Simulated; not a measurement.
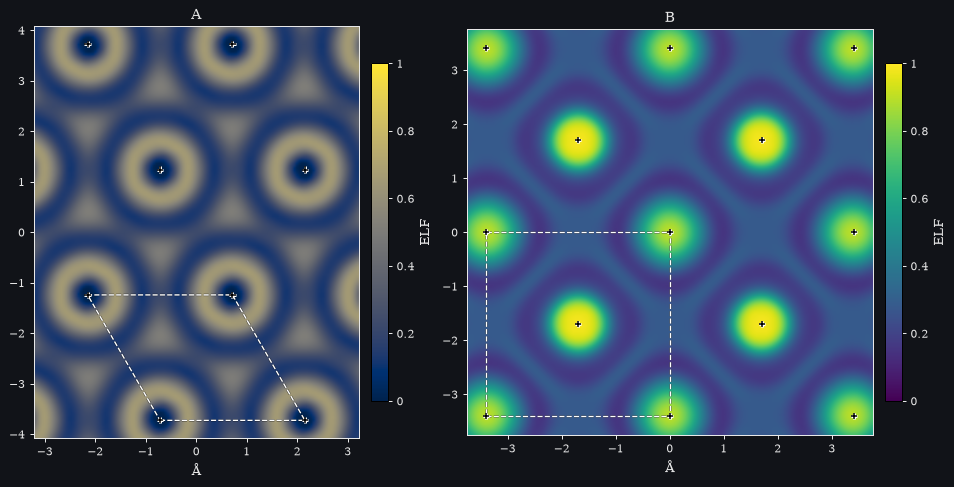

The electron localisation function of 2 systems, each on a plane through atoms (crosses mark nuclei in the plane).

Theory: DFT PBEsol, scalar-relativistic, plane waves, PAW.

System 1: Ti, the (001) plane of the conventional cell. Space group P-3m1; not relaxed (largest force 0.4 eV/Å); computed without spin polarisation.

```cif
data_structure
_symmetry_space_group_name_H-M 'P 1'
_symmetry_Int_Tables_number 1
_cell_length_a 2.8679
_cell_length_b 2.8679
_cell_length_c 14.2998
_cell_angle_alpha 90.000
_cell_angle_beta 90.000
_cell_angle_gamma 120.000
_cell_volume 101.86
loop_
_atom_site_label
_atom_site_type_symbol
_atom_site_fract_x
_atom_site_fract_y
_atom_site_fract_z
_atom_site_occupancy
Ti1 Ti 0.66667 0.33333 0.59062 1
Ti2 Ti 0.33333 0.66667 0.40938 1
Ti3 Ti 0.00000 0.00000 0.75437 1
Ti4 Ti 0.66667 0.33333 0.08188 1
Ti5 Ti 0.33333 0.66667 0.91812 1
Ti6 Ti 0.00000 0.00000 0.24563 1
```

System 2: FeCo3, the (100) plane of the conventional cell. Space group Pm-3m; a cell that goes back to a database of computed crystals (as listed there, or changed since), not necessarily the ambient phase; computed without spin polarisation.

```
Fe Co
1.0
     3.40525    0.00000    0.00000
     0.00000    3.40525    0.00000
     0.00000    0.00000    3.40525
Fe Co
1 3
Direct
  0.00000 0.00000 0.00000
  0.50000 0.50000 0.00000
  0.50000 0.00000 0.50000
  0.00000 0.50000 0.50000
```

Match each panel to its system.

Answer. Panel A is system 1, Ti: the plane holds Ti. Ti–Ti (2.87 Å): the ELF is about 0.25 at the midpoint (no shared electron pair shows on this line). Panel B is system 2, FeCo3: the plane holds Fe and Co. Fe–Co (2.41 Å): the ELF is about 0.30 at the midpoint: no shared electron pair shows on this line.

Wall time of the runs: PBEsol single point (6 atoms), 37 s on 2 threads of Arm Neoverse V2; PBEsol cell relaxation (4 atoms), 79 s on one thread of Arm Neoverse V1. Launch command of the longer: `dft run input.yaml --threads 1 --pin off --max-ram 2560MiB --backend cpu --events-out ev --progress --plain --runs-dir out`. The times give a sense of scale, and aren't a controlled comparison. The hosts were shared with other jobs. The program was a development build.
